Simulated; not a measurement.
```yaml
crystal:
  lattice:
    - [0.00000, 0.00000, -4.17248]
    - [2.41859, -4.18911, 0.00000]
    - [-7.25576, -4.18911, 0.00000]
  atoms:
    - { symbol: C, position: [0.81607, 0.00000, 0.66382] }
    - { symbol: C, position: [0.81607, 0.50000, 0.16382] }
    - { symbol: C, position: [0.81607, 0.50000, 0.83049] }
    - { symbol: C, position: [0.81607, 0.00000, 0.33049] }
    - { symbol: C, position: [0.18393, 0.00000, 0.66382] }
    - { symbol: C, position: [0.18393, 0.50000, 0.16382] }
    - { symbol: C, position: [0.18393, 0.50000, 0.83049] }
    - { symbol: C, position: [0.18393, 0.00000, 0.33049] }
    - { symbol: C, position: [0.65954, 0.75580, 0.75271] }
    - { symbol: C, position: [0.65954, 0.25580, 0.25271] }
    - { symbol: C, position: [0.65954, 0.49832, 0.99696] }
    - { symbol: C, position: [0.65954, 0.99832, 0.49696] }
    - { symbol: C, position: [0.65954, 0.24342, 0.75357] }
    - { symbol: C, position: [0.65954, 0.74342, 0.25357] }
    - { symbol: C, position: [0.34046, 0.75580, 0.75271] }
    - { symbol: C, position: [0.34046, 0.25580, 0.25271] }
    - { symbol: C, position: [0.34046, 0.24342, 0.75357] }
    - { symbol: C, position: [0.34046, 0.74342, 0.25357] }
    - { symbol: C, position: [0.34046, 0.49832, 0.99696] }
    - { symbol: C, position: [0.34046, 0.99832, 0.49696] }
```

Space group Pm; not relaxed (largest force 0.8 eV/Å).

All numbers below come from DFT PBE, scalar-relativistic, plane waves, PAW.

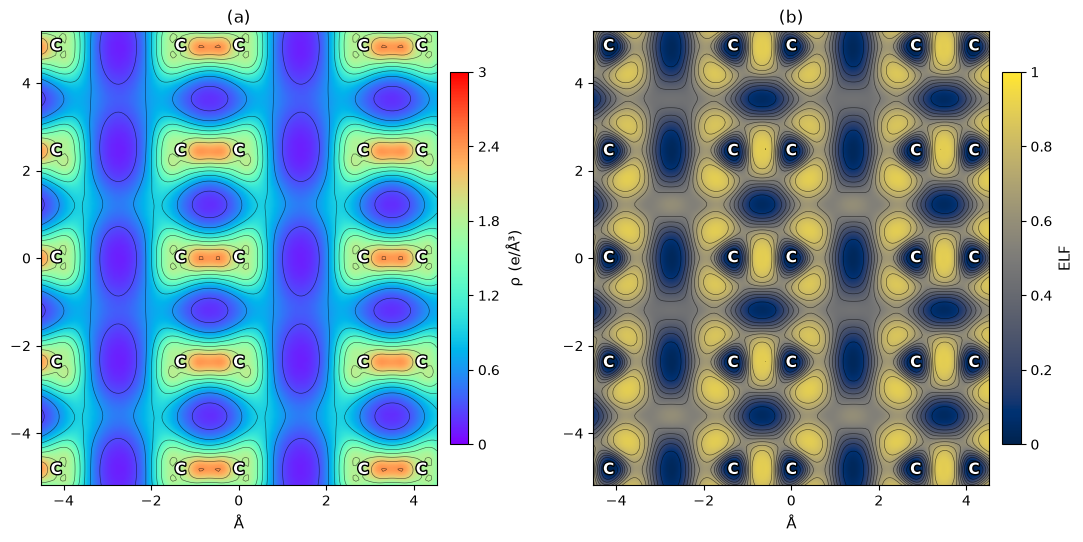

C. (a) valence pseudo-density; (b) ELF on the (011) plane of the standardised cell.

Q: What do the fields say about this system?

A: Atoms in the plane: C.
Atoms just off the plane (C, 0.7 Å away) can leave unmarked features too.
C–C (1.33 Å): ρ at the midpoint is about 2.4 e/Å³; the ELF peaks at about 0.90 between the atoms.
Between the atoms the lowest density in this plane is 0.12 e/Å³.

Q: Does the calculation give a band gap?

A: It has no gap at the Fermi level at this level of theory.

The PBE single point behind this (10 atoms in its input) needed 76 s of wall time on 2 threads of Intel Xeon Platinum 8259CL (Skylake/Cascade Lake), with a peak memory of 1.1 GiB. Launch command: `dft run input.yaml --threads 2 --pin off --max-ram 5120MiB --backend cpu --events-out ev --progress --plain --runs-dir out`. The host was shared, so the time is rough. The program was a development build.
